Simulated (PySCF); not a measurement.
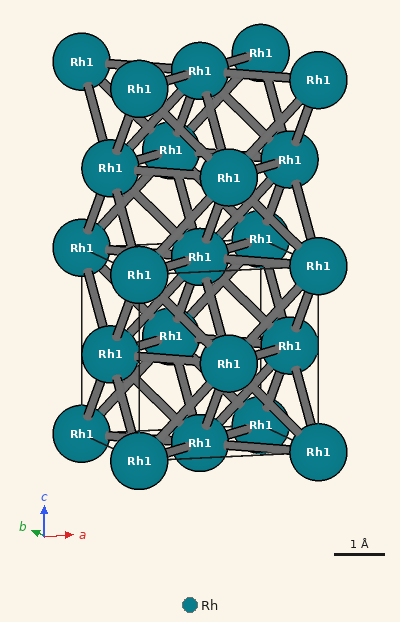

Fig. 1: The structure (ball-and-stick view of the cell 4 times as large as that of the calculation, set on its symmetry axes, repeated 1 × 1 × 2, seen slightly off an axis; atoms are numbered from 1 in the order of the input). An atom can appear more than once, as a periodic image. Near neighbours in the periodic cell (some may lie outside the picture): Rh has 12 Rh at 2.68 Å.

Charges calculation, with input and output: Rh

- system: Rh (Fm-3m, 1 atom in the cell)
- method: Kohn-Sham DFT of a periodic cell in Gaussian orbitals, PBE0(a), DZVP-MOLOPT-HYB/GTH-HYB (UZH), no spin polarisation (PySCF 2.14.0)

The structure derives from an entry of the Crystallography Open Database. It belongs to a series of runs on one base structure; here: exact exchange share = 0.15.

The program's output
```
UserWarning: Electron number 17 and spin 0 are not consistent in cell

  warnings.warn('Electron number %d and spin %d are not consistent '
Discarded 0 diffused primitive functions, 0 contracted functions

PySCF version 2.14.0

[INPUT] verbose = 4
[INPUT] num. atoms = 1
[INPUT] num. electrons = 17
[INPUT] charge = 0
[INPUT] spin (= nelec alpha-beta = 2S) = 0
[INPUT] symmetry False subgroup None
[INPUT] Mole.unit = angstrom
[INPUT] Symbol           X                Y                Z      unit          X                Y                Z       unit  Magmom
[INPUT]  1 Rh     0.000000000000   0.000000000000   0.000000000000 AA    0.000000000000   0.000000000000   0.000000000000 Bohr   0.0

nuclear repulsion = -92.364136743759
number of shells = 4
number of NR pGTOs = 112
number of NR cGTOs = 26
basis = DZVP-MOLOPT-HYB-GTH-q17
ecp = {}
lattice vectors  a1 [0.000000000, 3.586416726, 3.586416726]
                 a2 [3.586416726, 0.000000000, 3.586416726]
                 a3 [3.586416726, 3.586416726, 0.000000000]
dimension = 3
low_dim_ft_type = None
Cell volume = 92.2597
exp_to_discard = 0.02
rcut = 30.033407682090854 (nimgs = [8 8 8])
precision = 1e-08
pseudo = GTH-HYB-q17
ke_cutoff = 151
    = [31 31 31] mesh (29791 PWs)

******** <class 'pyscf.pbc.scf.smearing.SmearingKRKS'> ********
method = SmearingKRKS
initial guess = minao
damping factor = 0
level_shift factor = 0
DIIS = <class 'pyscf.scf.diis.CDIIS'>
diis_start_cycle = 1
diis_space = 8
diis_damp = 0
SCF conv_tol = 1e-07
SCF conv_tol_grad = None
SCF max_cycles = 60
direct_scf = True
direct_scf_tol = 1e-13

******** PBC SCF flags ********
N kpts = 8
Exchange divergence treatment (exxdiv) = ewald
    madelung (= occupied orbital energy shift) = 0.31959908907875134
    Total energy shift due to Ewald probe charge = -1/2 * Nelec*madelung = -2.71659225717
Smearing method = fermi
DF object = <pyscf.pbc.df.df.GDF object>
XC functionals = 0.15*HF + 0.85*GGA_X_PBE, GGA_C_PBE
small_rho_cutoff = 0
radial grids:
    Treutler-Ahlrichs [JCP 102, 346 (1995); DOI:10.1063/1.469408] (M4) radial grids

becke partition: Becke, JCP 88, 2547 (1988); DOI:10.1063/1.454033
pruning grids: <function nwchem_prune>
grids dens level: 3
symmetrized grids: False
atomic radii adjust function: <function treutler_atomic_radii_adjust>
Set gradient conv threshold to 0.000316228

******** <class 'pyscf.pbc.df.rsdf_builder._RSNucBuilder'> ********
mesh = [9 9 9] (729 PWs)
ke_cutoff = 12.277168759079977
omega = 0.4320233771087513
exclude_d_aux = False
exclude_dd_block = True
j2c_eig_always = False
has_long_range = True
tot grids = 20916
cell vol = 92.2597449  sum(weights) = 92.2728316
nelec by numeric integration = 17.00013738522412
init E= -104.417533809076
    sigma = 0.00183747  Optimized mu = 0.983024648183  entropy = 1.49850123479
nelec by numeric integration = 17.000408490342018
    Total E(T) = -108.518233770057  Free energy = -108.520987221121  E0 = -108.519610495589
cycle= 1 E= -108.518233770057  delta_E= -4.1  |g|= 0.304  |ddm|= 8.73
    sigma = 0.00183747  Optimized mu = 0.873131047492  entropy = 0.587848167195
nelec by numeric integration = 17.000212543267132
    Total E(T) = -108.505478229985  Free energy = -108.506558383357  E0 = -108.506018306671
cycle= 2 E= -108.505478229985  delta_E= 0.0128  |g|= 0.409  |ddm|= 5.64
    sigma = 0.00183747  Optimized mu = 0.905402259064  entropy = 1.36099796743
nelec by numeric integration = 17.000392624590052
    Total E(T) = -108.525989077107  Free energy = -108.528489870042  E0 = -108.527239473574
cycle= 3 E= -108.525989077107  delta_E= -0.0205  |g|= 0.121  |ddm|= 3.41
    sigma = 0.00183747  Optimized mu = 0.895018195242  entropy = 1.35154004277
nelec by numeric integration = 17.000389017899924
    Total E(T) = -108.526941981307  Free energy = -108.52942539559  E0 = -108.528183688449
cycle= 4 E= -108.526941981307  delta_E= -0.000953  |g|= 0.0526  |ddm|= 0.658
    sigma = 0.00183747  Optimized mu = 0.88569627273  entropy = 1.37069619164
nelec by numeric integration = 17.000384970874777
    Total E(T) = -108.527132336883  Free energy = -108.529650950014  E0 = -108.528391643448
cycle= 5 E= -108.527132336883  delta_E= -0.00019  |g|= 0.00192  |ddm|= 0.463
    sigma = 0.00183747  Optimized mu = 0.886053082425  entropy = 1.36515655849
nelec by numeric integration = 17.000385212519724
    Total E(T) = -108.527174637948  Free energy = -108.529683072169  E0 = -108.528428855058
cycle= 6 E= -108.527174637948  delta_E= -4.23e-05  |g|= 0.000643  |ddm|= 0.169
    sigma = 0.00183747  Optimized mu = 0.886058511223  entropy = 1.36882416302
nelec by numeric integration = 17.00038519562046
    Total E(T) = -108.527136071582  Free energy = -108.529651244917  E0 = -108.528393658249
cycle= 7 E= -108.527136071582  delta_E= 3.86e-05  |g|= 0.000386  |ddm|= 0.168
    sigma = 0.00183747  Optimized mu = 0.886008469072  entropy = 1.36903402711
nelec by numeric integration = 17.000385165208193
    Total E(T) = -108.527135001707  Free energy = -108.529650560661  E0 = -108.528392781184
cycle= 8 E= -108.527135001707  delta_E= 1.07e-06  |g|= 0.000164  |ddm|= 0.0505
    sigma = 0.00183747  Optimized mu = 0.886001391153  entropy = 1.36908090552
nelec by numeric integration = 17.000385163022965
    Total E(T) = -108.52713468857  Free energy = -108.529650333662  E0 = -108.528392511116
cycle= 9 E= -108.52713468857  delta_E= 3.13e-07  |g|= 2.84e-05  |ddm|= 0.0166
    sigma = 0.00183747  Optimized mu = 0.885999943313  entropy = 1.36908398419
nelec by numeric integration = 17.00038516259281
    Total E(T) = -108.527134681205  Free energy = -108.529650331953  E0 = -108.528392506579
cycle= 10 E= -108.527134681205  delta_E= 7.37e-09  |g|= 1.61e-05  |ddm|= 0.00242
    sigma = 0.00183747  Optimized mu = 0.88600004356  entropy = 1.36908236603
```

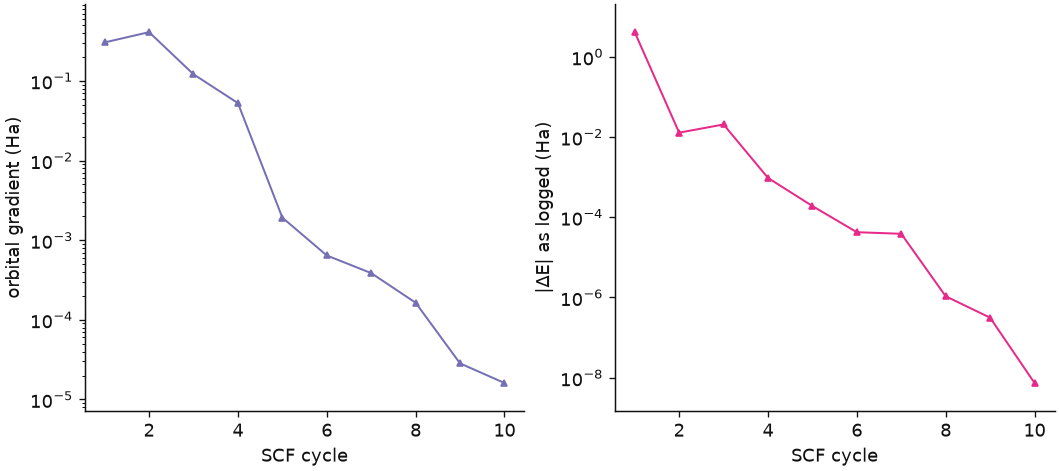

Fig. 2: Convergence of the self-consistent field: orbital gradient and size of the energy change against the SCF cycle. The residual falls almost steadily, with no more than small rises.

```
nelec by numeric integration = 17.000385162923884
    Total E(T) = -108.527134691369  Free energy = -108.529650339144  E0 = -108.528392515256
Extra cycle  E= -108.527134691369  delta_E= -1.02e-08  |g|= 4.8e-05  |ddm|= 0.00262
converged SCF energy = -108.527134691369
levels (eV)
k  0.0000  0.0000  0.0000   -58.228 -24.820 -24.820 -24.820 14.565 19.645 19.645 19.645 21.751 21.751 40.298 46.646 46.646 46.646
k -0.0000 -0.0000  0.5000   -58.082 -25.767 -24.960 -24.960 16.425 19.493 19.493 23.873 24.083 24.083 33.580 40.426 46.219 46.219
k  0.0000  0.5000 -0.0000   -58.082 -25.767 -24.960 -24.960 16.425 19.493 19.493 23.873 24.083 24.083 33.580 40.426 46.219 46.219
k  0.0000  0.5000  0.5000   -58.035 -25.718 -25.180 -25.180 16.017 16.527 23.470 25.356 25.356 27.619 38.184 38.184 42.067 54.699
k  0.5000  0.0000  0.0000   -58.082 -25.767 -24.960 -24.960 16.425 19.493 19.493 23.873 24.083 24.083 33.580 40.426 46.219 46.219
k  0.5000  0.0000  0.5000   -58.035 -25.718 -25.180 -25.180 16.017 16.527 23.470 25.356 25.356 27.619 38.184 38.184 42.067 54.699
k  0.5000  0.5000  0.0000   -58.035 -25.718 -25.180 -25.180 16.017 16.527 23.470 25.356 25.356 27.619 38.184 38.184 42.067 54.699
k  0.5000  0.5000  0.5000   -58.082 -25.767 -24.960 -24.960 16.425 19.493 19.493 23.873 24.083 24.083 33.580 40.426 46.219 46.219
Mulliken charges [0.]
 ** Mulliken pop on meta-lowdin orthogonal AOs **
 ** Mulliken pop  **
pop of  0 Rh 4s           1.99236
pop of  0 Rh 5s           1.05897
pop of  0 Rh 6s           0.01847
pop of  0 Rh 4px          1.84042
pop of  0 Rh 4py          1.88231
pop of  0 Rh 4pz          1.88231
pop of  0 Rh 5px          0.11534
pop of  0 Rh 5py          0.37733
pop of  0 Rh 5pz          0.37733
pop of  0 Rh 4dxy         0.09328
pop of  0 Rh 4dyz         0.12784
pop of  0 Rh 4dz^2        0.09328
pop of  0 Rh 4dxz         0.12883
pop of  0 Rh 4dx2-y2      1.29831
pop of  0 Rh 5dxy         1.05234
pop of  0 Rh 5dyz         1.52919
pop of  0 Rh 5dz^2        1.05234
pop of  0 Rh 5dxz         1.54446
pop of  0 Rh 5dx2-y2      0.01914
pop of  0 Rh 4f-3         0.05207
pop of  0 Rh 4f-2         0.22364
pop of  0 Rh 4f-1         0.03206
pop of  0 Rh 4f+0         0.10099
pop of  0 Rh 4f+1         0.03206
pop of  0 Rh 4f+2         0.02326
pop of  0 Rh 4f+3         0.05207
 ** Mulliken atomic charges  **
charge of    0Rh =      0.00000
```

This output came from the following input.

The input
```python
import json
import numpy as np
from pyscf.pbc import gto, scf, dft, df
from pyscf.pbc.tools import pyscf_ase
from ase.spacegroup import crystal

atoms = crystal(['Rh'], [[0.0, 0.0, 0.0]],
                spacegroup=225, setting=1, cellpar=[3.7957, 3.7957, 3.7957, 90.0, 90.0, 90.0], primitive_cell=True)  # Fm-3m: Rh 4a
cell = pyscf_ase.cell_from_ase(atoms)
cell.basis = 'DZVP-MOLOPT-HYB-GTH-q17'
cell.pseudo = 'GTH-HYB-q17'
cell.ke_cutoff = 151  # hartree
cell.exp_to_discard = 0.02
cell.precision = 1e-08
cell.max_memory = 5880  # MB
cell.verbose = 4
cell.build()

res = {}
kpts = cell.make_kpts([2, 2, 2])
mf = dft.KRKS(cell, kpts, xc='0.15*HF + 0.85*GGA_X_PBE, GGA_C_PBE', exxdiv='ewald')
mf = mf.density_fit()
mf.with_df._cderi = 'cderi.h5'  # three-centre integrals saved by an earlier run on this cell, basis and mesh
mf = mf.smearing(sigma=0.00183747, method='fermi')  # hartree
mf.conv_tol = 1e-07
mf.max_cycle = 60

mf.kernel()
res.update(converged=bool(mf.converged), e_tot=mf.e_tot, nelec=cell.nelectron, nao=cell.nao, mesh=list(map(int, cell.mesh)), a=cell.lattice_vectors().tolist(), coords=cell.atom_coords().tolist(),
           mo_energy=[np.real(x).tolist() for x in mf.mo_energy], mo_occ=[np.real(x).tolist() for x in mf.mo_occ])
res.update(e_free=mf.e_free, e_zero=mf.e_zero)
res.update(kpts=cell.get_scaled_kpts(kpts).tolist())
res['parts'] = {k: float(np.real(v)) for k, v in mf.scf_summary.items() if np.isscalar(v)}
json.dump(res, open('results.json', 'w'))
if not mf.converged:
    raise SystemExit('SCF not converged')

print('levels (eV)')
for i, kp in enumerate(res['kpts'][:40]):
    print('k %7.4f %7.4f %7.4f  ' % tuple(kp), ' '.join('%.3f' % (x * 27.211386) for x in res['mo_energy'][i][:14]))

# Mulliken populations
dm, s = np.asarray(mf.make_rdm1()), np.asarray(mf.get_ovlp())
sites = cell.aoslice_by_atom()[:, 2:]
tot = np.einsum('kij,kji->i', dm, s).real / len(kpts)
res['mulliken'] = [cell.atom_charge(i) - tot[a0:a1].sum() for i, (a0, a1) in enumerate(sites)]
print('Mulliken charges', np.round(res['mulliken'], 5))
res['meta_lowdin'] = mf.mulliken_meta()[1].tolist()
res['done'] = True
json.dump(res, open('results.json', 'w'))
```

Command:
```bash
OMP_NUM_THREADS=4 python -u run.py > log
```

Results in brief

```tsv
quantity	value
outcome	converged
space group (tolerance 0.01 Å)	Fm-3m (225)
electrons treated	17
free energy	−2953.2422 eV
total energy	−2953.1738 eV
Fermi energy	24.109 eV
gap on the k-point mesh	none (metallic)
hardware	4 threads of Intel Xeon (Granite Rapids), 192 GiB of memory available, shared host
wall time	30 s (CPU time 1.9 min)
peak memory	0.45 GiB
```

Notes

Points of doubt noted for this run: coarse mesh; mesh coarse for exact exchange. The k-point mesh is coarse for a cell of this size, so the results may not be converged.
